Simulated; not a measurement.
Cell and atoms:

```
Mn Ir
1.0
     2.72590    0.00000    0.00000
     0.00000    2.72590    0.00000
     0.00000    0.00000    3.64300
Mn Ir
1 1
Direct
  0.50000 0.50000 0.50000
  0.00000 0.00000 0.00000
```

Q: Summarise the structure in words.

A: The solid is MnIr. Its lattice is primitive tetragonal, its space group P4/mmm (No. 123). Type of structure: CuAu (L1₀) type. With Z = 1, the cell contains 1 Mn, 1 Ir. The coordination shell of Mn holds eight Ir and four Mn in a cuboctahedral arrangement (2.65 Å to Ir, 2.73 Å to Mn). Each Ir has eight Mn and four Ir in a cuboctahedral arrangement (2.65 Å to Mn, 2.73 Å to Ir). The bonds build a three-dimensional framework.

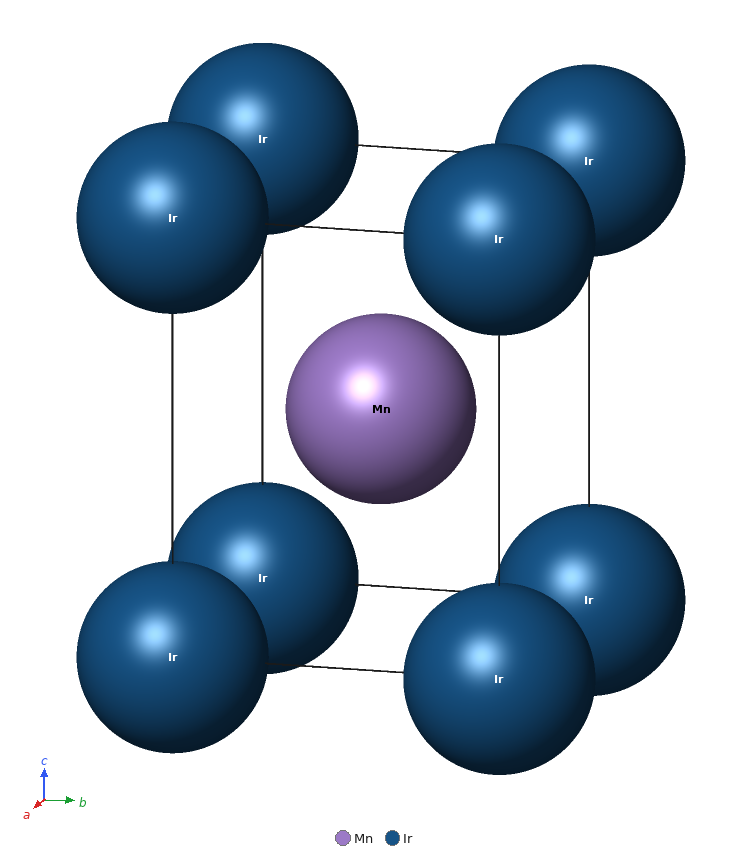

A spheres-only rendering, viewed slightly off an axis. The box is the conventional unit cell; atoms on or close to its faces, edges and corners are drawn wherever they repeat. Colours: manganese light purple, iridium blue.

Origin of the cell: a structure as deposited in the Crystallography Open Database. Earlier steps of the study may have refined or changed the cell and positions. The program was used for an electronic-structure calculation on it.

Run time: a run of the PBE single point behind this (4 atoms in its input) needed 81 s on one thread of Intel Xeon 6975P-C (Granite Rapids), with a peak memory of 1.8 GiB. Command: `dft run input.yaml --threads 1 --pin off --max-ram 2560MiB --backend cpu --events-out ev --progress --plain --runs-dir out`. The host was shared with other jobs. The program was a development build.
